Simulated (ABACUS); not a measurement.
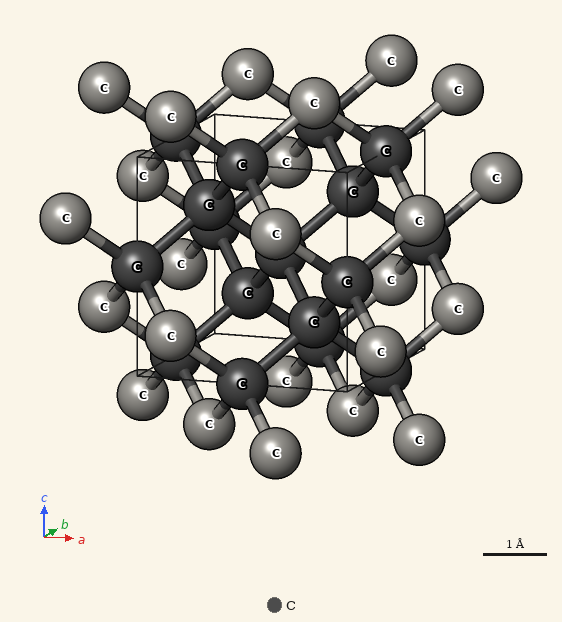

**Figure 1.** The structure (ball-and-stick view of the cell 4 times as large as that of the calculation, set on its symmetry axes, seen slightly off an axis; neighbours outside the cell are drawn fainter). Near neighbours in the crystal (not all of them lie inside the picture): C has 4 C at 1.54 Å.

Run report: C, band-structure run

System: C (Fd-3m, 2 atoms in the cell).
Method: Kohn-Sham DFT of a periodic cell, PBE, SSSP 1.3 efficiency PBE (ABACUS 3.10.1).

The structure derives from an entry of the Crystallography Open Database.

**Input**
```python
"""ABACUS run from a structure file: ASE reads it, the script writes STRU, KPT and INPUT."""
import re
import subprocess
from ase.io import read
from ase.units import Bohr

atoms = read("C.xyz")
atoms = atoms[(-atoms.numbers).argsort(kind="stable")]  # ABACUS lists atoms element by element
pseudo = {'C': 'C.pbe-n-kjpaw_psl.1.0.0.UPF'}
orbital = {}
magmoms = None
kmesh = [10, 10, 10]
params = {
    'suffix': 'C',
    'calculation': 'scf',
    'basis_type': 'pw',
    'pseudo_dir': './',
    'symmetry': 1,
    'dft_functional': 'pbe',
    'ecutwfc': 55,
    'pseudo_rcut': 10,
    'nspin': 1,
    'nbands': 14,
    'ks_solver': 'dav',
    'smearing_method': 'fd',
    'smearing_sigma': 0.00367493,
    'scf_thr': 1e-08,
    'scf_nmax': 100,
    'mixing_type': 'broyden',
    'mixing_beta': 0.7,
    'cal_force': 1,
    'cal_stress': 1,
    'ecutrho': 440,
    'out_chg': 1,
    'out_pot': 2,
    'out_elf': 0,
    'kpar': 4,
}

symbols = atoms.get_chemical_symbols()
elements = list(dict.fromkeys(symbols))
lines = ["ATOMIC_SPECIES"] + [f"{e} {atoms.get_masses()[symbols.index(e)]:.4f} {pseudo[e]}" for e in elements]
if orbital:
    lines += ["", "NUMERICAL_ORBITAL"] + [orbital[e] for e in elements]
lines += ["", "LATTICE_CONSTANT", f"{1 / Bohr:.10f}", "", "LATTICE_VECTORS"]
lines += [" ".join(f"{x:.10f}" for x in v) for v in atoms.cell]
lines += ["", "ATOMIC_POSITIONS", "Direct"]
for e in elements:
    lines += ["", e, "0.0", str(symbols.count(e))]
    for i, p in enumerate(atoms.get_scaled_positions(wrap=False)):
        if symbols[i] == e:
            mag = "" if magmoms is None else " mag " + " ".join(str(x) for x in (magmoms[i] if isinstance(magmoms[i], list) else [magmoms[i]]))
            lines.append(" ".join(f"{x:.10f}" for x in p) + " 1 1 1" + mag)
open("STRU", "w").write("\n".join(lines) + "\n")
open("KPT", "w").write("K_POINTS\n0\nGamma\n%d %d %d 0 0 0\n" % tuple(kmesh))
open("INPUT", "w").write("INPUT_PARAMETERS\n" + "".join(f"{k:<20s}{v}\n" for k, v in params.items()))

done = subprocess.run(['mpirun', '-np', '4', 'abacus'])
if done.returncode:
    raise SystemExit(done.returncode)
log = open("OUT.C/running_scf.log").read()
print("final energy (eV):", re.findall(r"FINAL_ETOT_IS (\S+)", log))
```

**File C.xyz**
```
2
Lattice="0.0000000000 1.7833700000 1.7833700000 1.7833700000 0.0000000000 1.7833700000 1.7833700000 1.7833700000 0.0000000000" Properties=species:S:1:pos:R:3 pbc="T T T"
C      2.6750550000      2.6750550000      2.6750550000
C      1.7833700000      1.7833700000      1.7833700000
```

**File INPUT**
```
INPUT_PARAMETERS
suffix              C
calculation         scf
basis_type          pw
pseudo_dir          ./
symmetry            1
dft_functional      pbe
ecutwfc             55
pseudo_rcut         10
nspin               1
nbands              14
ks_solver           dav
smearing_method     fd
smearing_sigma      0.00367493
scf_thr             1e-08
scf_nmax            100
mixing_type         broyden
mixing_beta         0.7
cal_force           1
cal_stress          1
ecutrho             440
out_chg             1
out_pot             2
out_elf             0
kpar                4
```

**File STRU**
```
ATOMIC_SPECIES
C 12.0110 C.pbe-n-kjpaw_psl.1.0.0.UPF

LATTICE_CONSTANT
1.8897261258

LATTICE_VECTORS
0.0000000000 1.7833700000 1.7833700000
1.7833700000 0.0000000000 1.7833700000
1.7833700000 1.7833700000 0.0000000000

ATOMIC_POSITIONS
Direct

C
0.0
2
0.7500000000 0.7500000000 0.7500000000 1 1 1
0.5000000000 0.5000000000 0.5000000000 1 1 1
```

**File KPT**
```
K_POINTS
0
Gamma
10 10 10 0 0 0
```

Run as:
```bash
OMP_NUM_THREADS=1 python run_abacus.py > log
```

**What the program printed**
```
ABACUS v3.10.1

               Atomic-orbital Based Ab-initio Computation at UStc

 ------------------------------------------------------------------------------------

 READING GENERAL INFORMATION
                           global_out_dir = OUT.C/
                           global_in_card = INPUT
                               pseudo_dir = ./
                              orbital_dir =
                                    DSIZE = 4
                                    GSIZE = 1

 READING UNITCELL INFORMATION
                                    ntype = 1
                  lattice constant (Bohr) = 1.88973
              lattice constant (Angstrom) = 1

 READING ATOM TYPE 1
                               atom label = C
                      L=0, number of zeta = 1
                      L=1, number of zeta = 1
                      L=2, number of zeta = 1
             number of atom for this type = 2

                        TOTAL ATOM NUMBER = 2
DIRECT COORDINATES
    atom                   x                   y                   z     mag                  vx                  vy                  vz
taud_C1            0.7500000000        0.7500000000        0.7500000000  0.0000        0.0000000000        0.0000000000        0.0000000000
taud_C2            0.5000000000        0.5000000000        0.5000000000  0.0000        0.0000000000        0.0000000000        0.0000000000

                          Volume (Bohr^3) = 76.551
                             Volume (A^3) = 11.3437

 Lattice vectors: (Cartesian coordinate: in unit of a_0)
                   +0            +1.78337            +1.78337
             +1.78337                  +0            +1.78337
             +1.78337            +1.78337                  +0
 Reciprocal vectors: (Cartesian coordinate: in unit of 2 pi/a_0)
            -0.280368           +0.280368           +0.280368
            +0.280368           -0.280368           +0.280368
            +0.280368           +0.280368           -0.280368
 The esolver type has been set to : ksdft_pw

 !!!!!!!!!!!!!!!!!!!!!!!!!!!!!!!!!!!!!!!!!!!!!!!!!!!!!!!!!
                         NOTICE
 !!!!!!!!!!!!!!!!!!!!!!!!!!!!!!!!!!!!!!!!!!!!!!!!!!!!!!!!!

 PAW POTENTIAL IS NOT SUPPORTED
 CHECK IN FILE : OUT.C/warning.log

 !!!!!!!!!!!!!!!!!!!!!!!!!!!!!!!!!!!!!!!!!!!!!!!!!!!!!!!!!
                         NOTICE
 !!!!!!!!!!!!!!!!!!!!!!!!!!!!!!!!!!!!!!!!!!!!!!!!!!!!!!!!!
 Check in file : OUT.C/warning.log
```

**Standard output**
```
ABACUS v3.10.1

               Atomic-orbital Based Ab-initio Computation at UStc

 !!!!!!!!!!!!!!!!!!!!!!!!!!!!!!!!!!!!!!!!!!!!!!!!!!!!!!!!!
                         NOTICE
 !!!!!!!!!!!!!!!!!!!!!!!!!!!!!!!!!!!!!!!!!!!!!!!!!!!!!!!!!

 PAW POTENTIAL IS NOT SUPPORTED
 CHECK IN FILE : OUT.C/warning.log

 !!!!!!!!!!!!!!!!!!!!!!!!!!!!!!!!!!!!!!!!!!!!!!!!!!!!!!!!!
                         NOTICE
 !!!!!!!!!!!!!!!!!!!!!!!!!!!!!!!!!!!!!!!!!!!!!!!!!!!!!!!!!
```

**Outcome**

| quantity | value |
| --- | --- |
| outcome | refused by the program |
| space group (tolerance 0.01 Å) | Fd-3m (227) |
| electrons treated | 8 |
| hardware | 4 threads of Intel Xeon (Sapphire Rapids), 16 GiB of memory available, shared host |

The program refused the input: “PAW POTENTIAL IS NOT SUPPORTED”

Time and hardware: the PBE band structure behind this (2 atoms in its input) lasted 1.2 s of wall time on 4 MPI ranks of Intel Xeon Platinum 8488C (Sapphire Rapids). The machine was shared with other jobs, which can slow a run.
